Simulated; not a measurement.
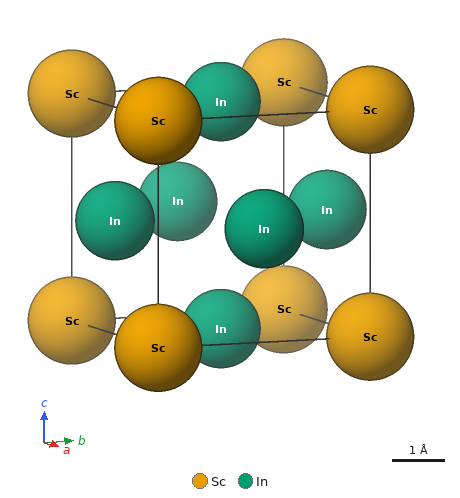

Reference structure: a symmetric starting cell of ScIn3. The picture is a spheres-only view of the cell of the calculation, seen slightly off an axis.

All numbers below come from an electronic-structure code, DFT PBEsol, scalar-relativistic, plane waves, PAW. (plane-wave cutoff 420 eV; k-point mesh 9 × 9 × 9; occupations gaussian; smearing width 0.1 eV; no spin polarisation)

The variant: The cell is strained by −0.8 % along [1 −1 1] and +5.2 % across it (volume +9.8 %), the atoms keeping their fractional coordinates. No relaxation follows. The starting cell wasn't computed here and needn't be at equilibrium, so the pressure needn't be due to the change alone.

What does the calculation give for the changed structure?

The pressure is −5.0 GPa (not all of it need come from the change, since the unchanged cell can be under pressure at this level too). The principal stresses (compression positive) are −3.8 GPa along [1 −1 1] and −5.7 GPa across it. All forces vanish by symmetry. Some distances before and after: In–Sc 3.154 → 3.193 to 3.318 Å, In–In 3.154 → 3.193 to 3.318 Å. The space group (tolerance 0.01 Å) goes from Pm-3m (No. 221) to R-3m (No. 166).

The changed structure in the same view:

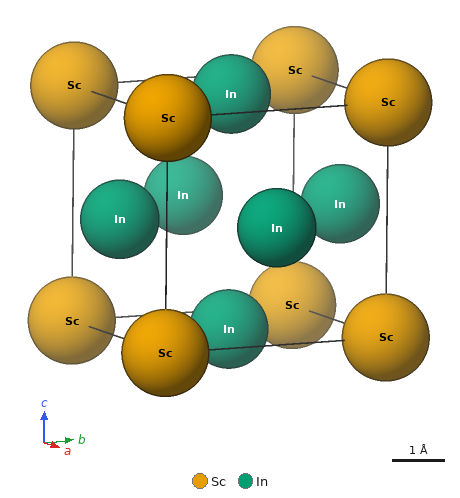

Time and hardware: the PBEsol single point behind this (4 atoms in its input) took 29 s (wall time) on one thread (processor not recorded). The command was `dft run input.yaml --threads 1 --pin off --max-ram 1331MiB --backend cpu --events-out ev --progress --plain --runs-dir out`. The program was a development build.
